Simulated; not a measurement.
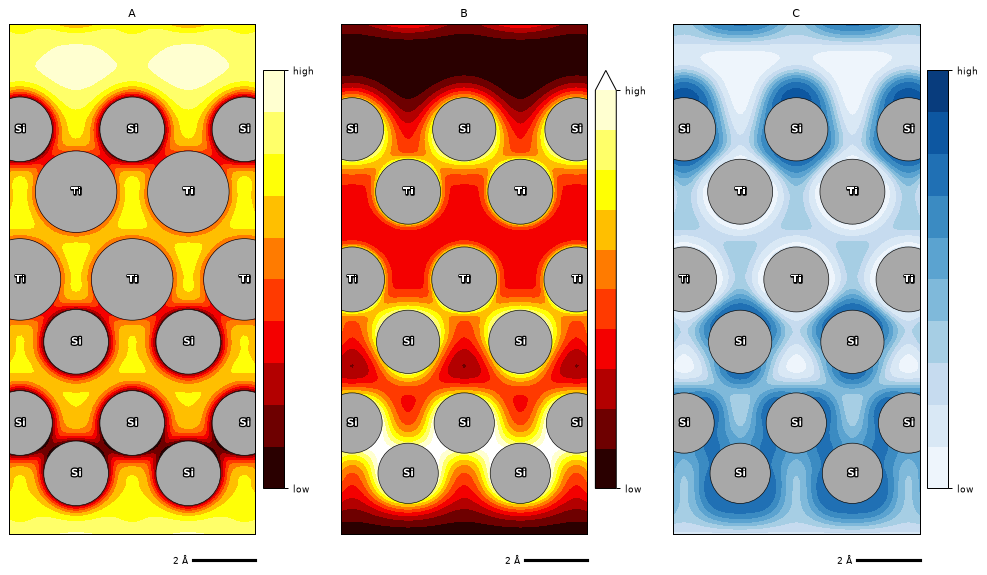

TiSi₂: 3 fields on the (100) plane of the conventional cell, with unlabelled colour scales. Grey discs cover the atomic cores.

Space group Pmm2; a cell that goes back to a database of computed crystals (as listed there, or changed since), not necessarily the ambient phase; not relaxed (largest force 0.7 eV/Å); computed without spin polarisation.

All numbers below come from an electronic-structure code, DFT PBE, scalar-relativistic, plane waves, PAW.

Match the panels to the quantities (electron localisation function, electrostatic potential energy of an electron and valence pseudo-density).

Answer. Panel A: electrostatic potential energy of an electron (low next to the atoms, rising into the space between them). Panel B: valence pseudo-density. Panel C: electron localisation function. From the grid: Si–Si (2.40 Å): ρ at the midpoint is about 0.44 e/Å³; the ELF peaks at about 0.70 between the atoms. Ti–Si (2.68 Å): ρ at the midpoint is about 0.29 e/Å³; the ELF peaks at about 0.75 in the valence shell of Si, 0.9 Å from its nucleus, and is about 0.40 at the midpoint.

Timing: the PBE single point behind this (12 atoms in its input) took 3.2 min of wall time on 2 threads of Intel Xeon at 2.5 GHz (Skylake/Cascade Lake), with a peak memory of 1.2 GiB. The host was shared, and the program was a development build.
